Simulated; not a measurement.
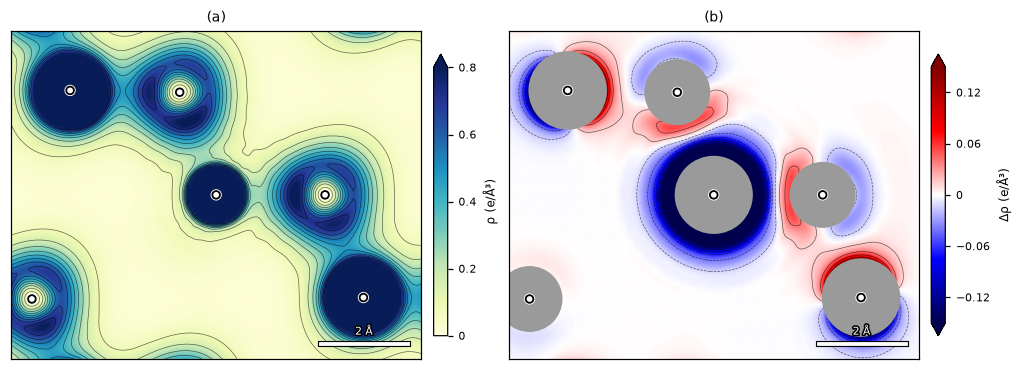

A point defect in InP, in a 54-site supercell (relaxed): (a) valence pseudo-density and (b) its difference from the perfect crystal, on a plane through the defect site (centre) and two of its neighbours; periodic copies of the defect may show near the edges. Circles mark nuclei; grey discs cover the cores in (b).

Host space group F-43m; k mesh 1×1×1 (Γ alone, too coarse to place levels well against the band edges), Gaussian smearing of 0.05 eV; spin-polarised. The defect started at one place with small seeded moments; other sites and spin states weren't tried.

Computed with DFT PBE, scalar-relativistic, plane waves, PAW.

> Which defect is it: interstitial H, an indium vacancy or Mg on an indium site?

Mg on an indium site: the site holds an atom whose density differs from that of its host twins. Counted by group (filled d shells left out), the cell holds 1 valence electron fewer than the perfect one, and no moment. The electron count is odd, yet no moment remains: both spins share partly filled bands (by smearing, or filled at some k-points only), which isn't shown to be the ground state.

Run times: 110 s (neutral defect) and 4.2 s (perfect supercell), on 8 threads of Intel(R) Xeon(R) Platinum 8375C CPU @ 2.90GHz (Ice Lake), on a shared host.
